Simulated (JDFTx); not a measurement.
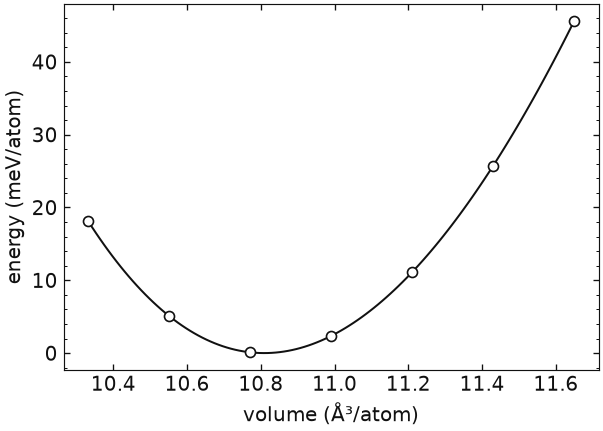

The plot gives the computed energy against volume for ZrO₂, space group Fm-3m (No. 225).

Starting cell:
```
CELL_PARAMETERS angstrom
0.00000 2.54507 2.54507
2.54507 0.00000 2.54507
2.54507 2.54507 0.00000
ATOMIC_POSITIONS crystal
Zr 0.00000 0.00000 0.00000
O 0.75000 0.75000 0.75000
O 0.25000 0.25000 0.25000
```

Calculation (JDFTx 1.7.0 (patched build)): plane-wave DFT, no spin polarisation; energies at scaled volumes of the given cell, shape and fractions fixed, counted from the fit's minimum, third-order Birch-Murnaghan fit. Level: PBEsol.

k mesh 9×9×9; occupations Fermi–Dirac; smearing width 0.05 eV; potentials PseudoDojo SR PBEsol 0.4.1 standard; wave cutoff 1143 eV; density cutoff 9143 eV.

This calculation gives: equilibrium volume 10.81 Å³/atom and bulk modulus 255 GPa.

Now Zr is replaced by Hf on all its sites, which gives HfO₂ in the same structure. How do these quantities change?

The equilibrium volume falls from 10.81 to 10.56 Å³/atom (−2.3 %) and the bulk modulus rises from 255 to 268 GPa (+5.1 %).

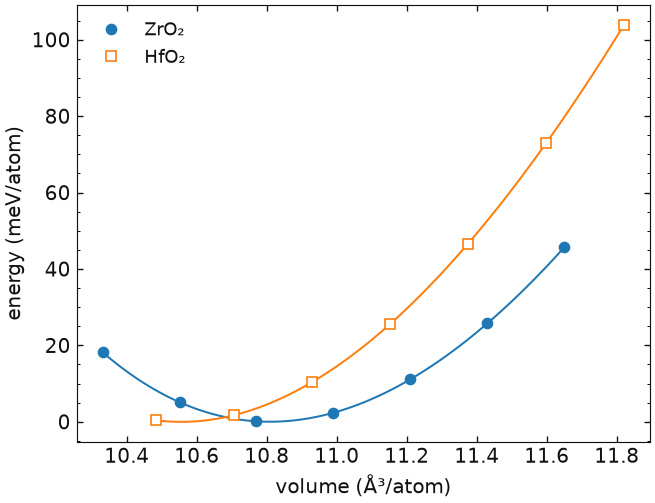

The two results together.

V0 and the bulk modulus come from third-order Birch–Murnaghan fits.
